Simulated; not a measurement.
Structure data:

```
Pt
1.0
     2.73297    0.00000    0.00000
    -1.36648    2.36682    0.00000
     0.00000    0.00000    4.76535
Pt
2
Direct
  0.66667 0.33333 0.75000
  0.33333 0.66667 0.25000
```

**Describe what this structure looks like.**

The element is platinum. It is primitive hexagonal, space group P6_3/mmc (No. 194). The structure is of the kind named hexagonal close-packed (Mg type). The cell holds two atoms. Each Pt atom is coordinated by twelve Pt in an anticuboctahedral arrangement at 2.73 to 2.86 Å. The bonds build a three-dimensional framework.

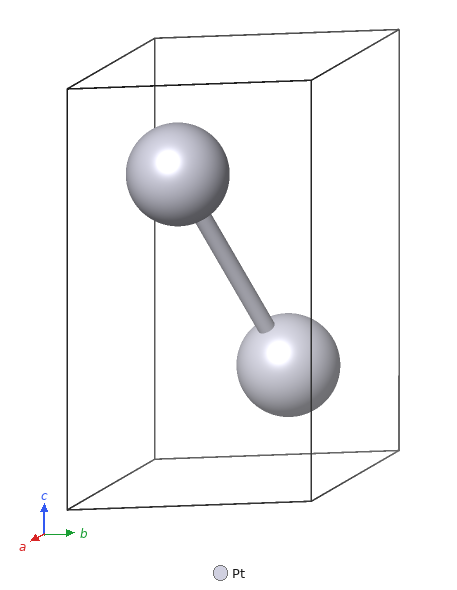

View slightly off an axis, drawn as a ball-and-stick model. One conventional unit cell is framed, with atoms on its boundary repeated. Colours: platinum light grey.

The model was built from a structure listed in the Materials Project. Earlier steps of the study may have refined or changed the cell and positions. The program was used for an electronic-structure calculation on it.

Timing: the r2SCAN single point behind this (2 atoms in its input) needed 50 s (wall time) on one thread of Arm Neoverse V2, with a peak memory of 0.59 GiB. The host was shared, and the program was a development build.
